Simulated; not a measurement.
TePb: several calculations on one system

### Relaxation

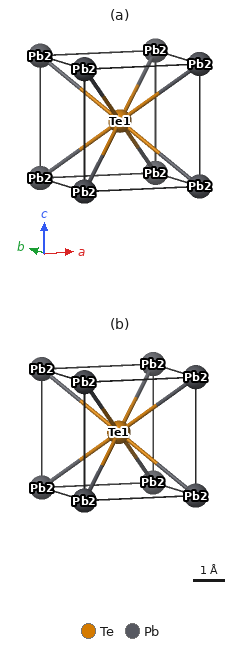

The structure of a crystal of TePb (set up in Pm-3m) before (top) and after (bottom) a relaxation, at one scale.

Style: ball-and-stick. Shown: the cell of the calculation, slightly off an axis.

Computed with DFT LDA, scalar-relativistic, plane waves, PAW. Set-up: plane-wave cutoff 420 eV; k-point mesh 10 × 10 × 10; occupations gaussian; smearing width 0.1 eV; no spin polarisation; cell and atoms relaxed; force threshold 0.005 eV/Å; at most 80 steps.

Describe what moved and what it gained.

Over 2 accepted moves (3 points after the start) the energy falls by 43.1 meV per atom. All forces vanish by symmetry, so only the cell relaxes. Pressure: −4.12 GPa at the start and −0.05 GPa at the end. The SCF was repeated once at an unchanged geometry on a basis and grid sized afresh for the cell, which shifted the energy by 0.5 meV per atom at most. No atom moves by more than 0.005 Å relative to the cell. Cell: a = b = c 4.002 → 3.871 Å (−3.3 %). Volume −9.5 %. Some distances before and after: Te1–Pb2 3.466 → 3.353 Å. The space group stays Pm-3m (No. 221).

### A change

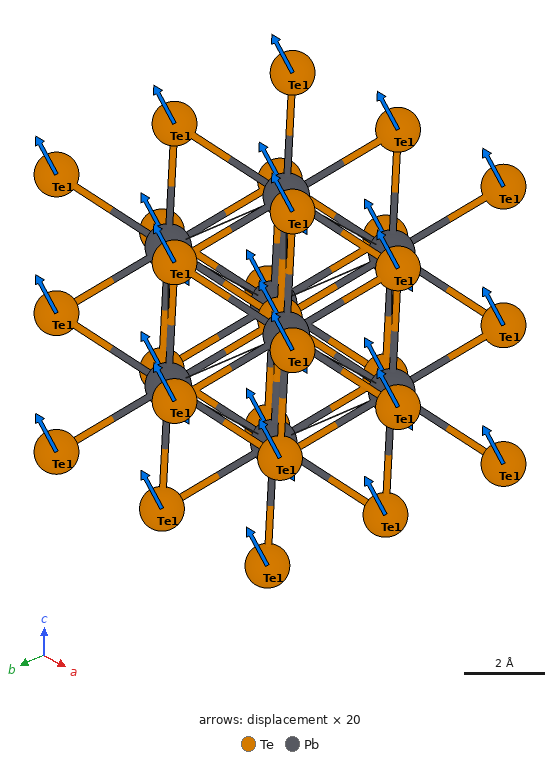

A symmetric starting cell of TePb. The blue arrows show how the atoms are displaced (without the part that the change of the cell carries along), magnified 20 times. Besides, the cell is strained by −1.3 % along [1 0 1], −2.6 % along b, −5.3 % along [1 0 −1] (volume −8.9 %). Style: ball-and-stick. Shown: the cell of the calculation, from a free direction.

Method: DFT PBEsol, scalar-relativistic, plane waves, PAW. Settings: plane-wave cutoff 420 eV; k-point mesh 10 × 10 × 10; occupations gaussian; smearing width 0.1 eV; no spin polarisation.

> Describe the displacements and the computed response.

Atoms are displaced by 0.06 Å relative to the cell: Pb 0.06 Å along [1 0 −1], Te 0.06 Å along [−1 0 1]. No relaxation follows. The starting cell wasn't computed here and needn't be at equilibrium, so the pressure needn't be due to the change alone. The pressure is 1.3 GPa (not all of it need come from the change, since the unchanged cell can be under pressure at this level too). The principal stresses (compression positive) are 2.2 GPa along [1 0 −1], 1.3 GPa along b, 0.5 GPa along [1 0 1]. The largest forces, 0.075 eV/Å, act on Te and Pb; on the Pb atom it points along [−1 0 1]. The forces point straight back along the displacements (cosine −1.00). Among the bonded contacts that change: Pb–Te 3.466 → 3.223 to 3.410 Å. The space group (tolerance 0.01 Å) goes from Pm-3m (No. 221) to Amm2 (No. 38).

### A change

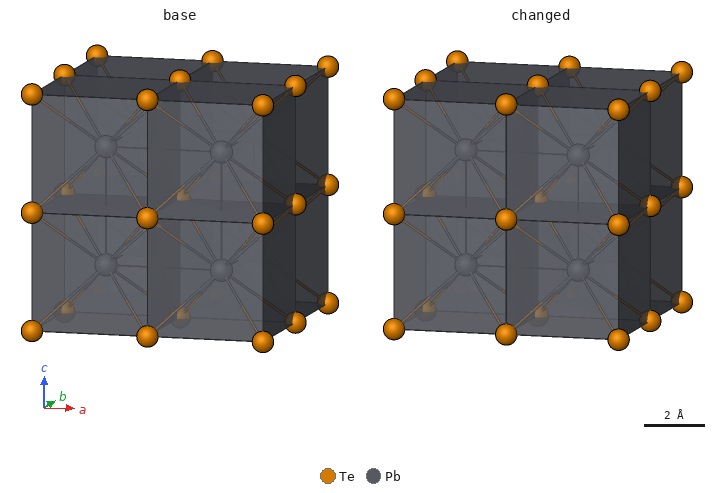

Left: a symmetric starting cell of TePb. Right: the same structure after one change, at the same scale. A polyhedral model of the cell of the calculation, seen slightly off an axis.

These are results of an electronic-structure code, DFT PBEsol, scalar-relativistic, plane waves, PAW, not measurements. Settings: plane-wave cutoff 420 eV; k-point mesh 10 × 10 × 10; occupations gaussian; smearing width 0.1 eV; no spin polarisation.

Question: What distinguishes the right structure from the left one?

Answer: All lengths are scaled by −2.8 % (volume −8.1 %), the atoms keeping their fractional coordinates. No relaxation follows. The starting cell wasn't computed here and needn't be at equilibrium, so the pressure needn't be due to the change alone.

Question: How do the computed properties respond?

Answer: The pressure is 0.6 GPa (not all of it need come from the change, since the unchanged cell can be under pressure at this level too). All forces vanish by symmetry. Among the bonded contacts that change: Pb–Te 3.466 → 3.370 Å. The space group stays Pm-3m (No. 221).

Wall-clock times with 2 atoms in the input: LDA cell relaxation, 20 s; PBEsol single point (2 runs), 4.6 to 38 s each. They ran on one thread (processor not recorded). The times give a sense of scale, and aren't a controlled comparison. The program was a development build.
